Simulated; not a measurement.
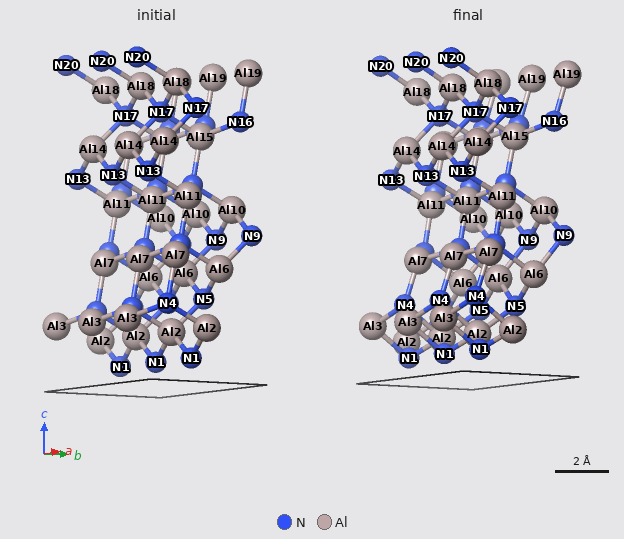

The structure of a slab of composition AlN (cut from the P6_3mc phase) before (left) and after (right) a relaxation, at one scale.

The picture is a ball-and-stick view of the 3 × 1 repeat of the cell, outlined in the plane, without the vacuum (origin shifted), seen from a free direction.

Case: (1 0 1) slab, atoms relaxed. The slab is the (1 0 1) face of AlN.

Method: DFT PBEsol, scalar-relativistic, plane waves, PAW. Settings: plane-wave cutoff 420 eV; k-point mesh 9 × 5 × 1; occupations gaussian; smearing width 0.05 eV; no spin polarisation; dipole correction; atoms relaxed in a fixed cell; force threshold 0.02 eV/Å; at most 60 steps.

**What changed between the two?**

The largest move relative to the structure's centre is that of an N atom, 1.04 Å at 73° to the normal (+c side). By element the largest moves are N 1.04 Å, Al 0.30 Å. The cell doesn't change. Some distances before and after: Al–N 3.080 → 1.928 Å, Al–N 1.904 → 2.004 Å, Al–N 1.891 → 1.798 Å, Al–N 1.891 → 1.983 Å. New near contacts form, among them: Al–N (3.08 → 1.93 Å). Bond angles that change, for instance: N–Al–N 108.1° → 87.3°, Al–N–Al 108.1° → 127.2°, Al–N–Al 108.1° → 90.3°. The energy falls by 1.903 eV per cell of the calculation in 11 geometry steps. Largest force component: 2.7 eV/Å at the start, 0.017 eV/Å at the end. The run may lie on a higher electronic state than the lowest, so the end point isn't shown to be the ground-state structure. The run took 12 min on 2 threads of Arm Neoverse V2 (shared host), peak memory 1 GiB.
